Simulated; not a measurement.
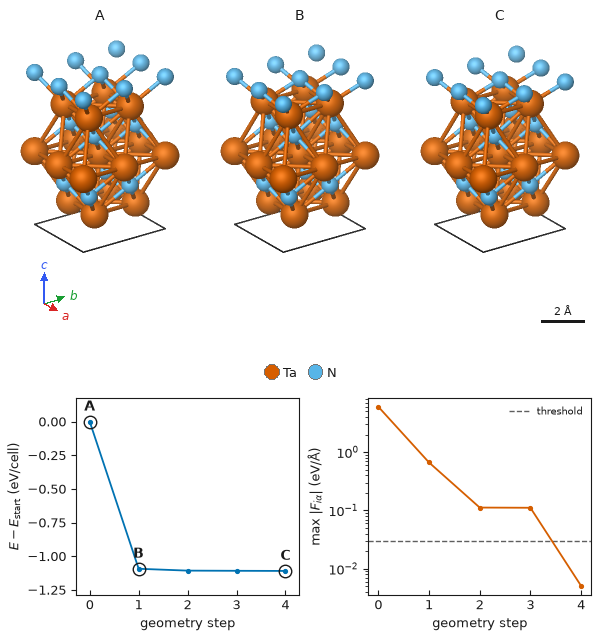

Frames of a constrained relaxation of a slab of composition TaN (cut from the Fm-3m phase), marked on the history of the run. Style: ball-and-stick. Shown: the 2 × 2 repeat of the cell, outlined in the plane, without the vacuum, slightly off an axis.

Case: clean slab, lower half held. The slab is the (1 1 1) face of TaN. 3 atoms are held fixed.

Theory: DFT r2SCAN, scalar-relativistic, plane waves, PAW. (plane-wave cutoff 500 eV; k-point mesh 9 × 9 × 1; occupations gaussian; smearing width 0.1 eV; no spin polarisation; dipole correction; atoms relaxed in a fixed cell; force threshold 0.03 eV/Å; at most 70 steps)

What happens along the run?

Answer. The largest move is that of an N atom, 0.25 Å along the normal (−c). Largest moves by element: N 0.25 Å, Ta 0.13 Å. The cell stays as it was. Some distances before and after: N–Ta 2.198 → 2.005 Å, Ta–Ta 3.109 → 3.212 Å, N–Ta 2.198 → 2.268 Å. Among the angles between lasting bonds that change: Ta–N–Ta 90.0° → 101.7°, Ta–N–Ta 90.0° → 86.5°, Ta–N–Ta 180.0° → 177.8°. The energy falls by 1.109 eV per cell of the calculation in 4 geometry steps. The largest force component left free by the constraints goes from 6 to 0.0051 eV/Å. Cost: 61 s on 2 threads of Arm Neoverse V1, on a shared host, peak memory 0.83 GiB. From step 0 to 1: an N atom moves most (0.19 Å), energy −1.093 eV per cell of the calculation. From step 1 to 4: an N atom moves most (0.06 Å), energy −16.2 meV per cell of the calculation.

| step | E − E(0), meV/atom | largest force component, eV/Å |
| --- | --- | --- |
| 0 | 0.00 | 6.0166 |
| 1 | -182.13 | 0.6662 |
| 2 | -184.42 | 0.1123 |
| 3 | -184.64 | 0.1114 |
| 4 | -184.82 | 0.0051 |
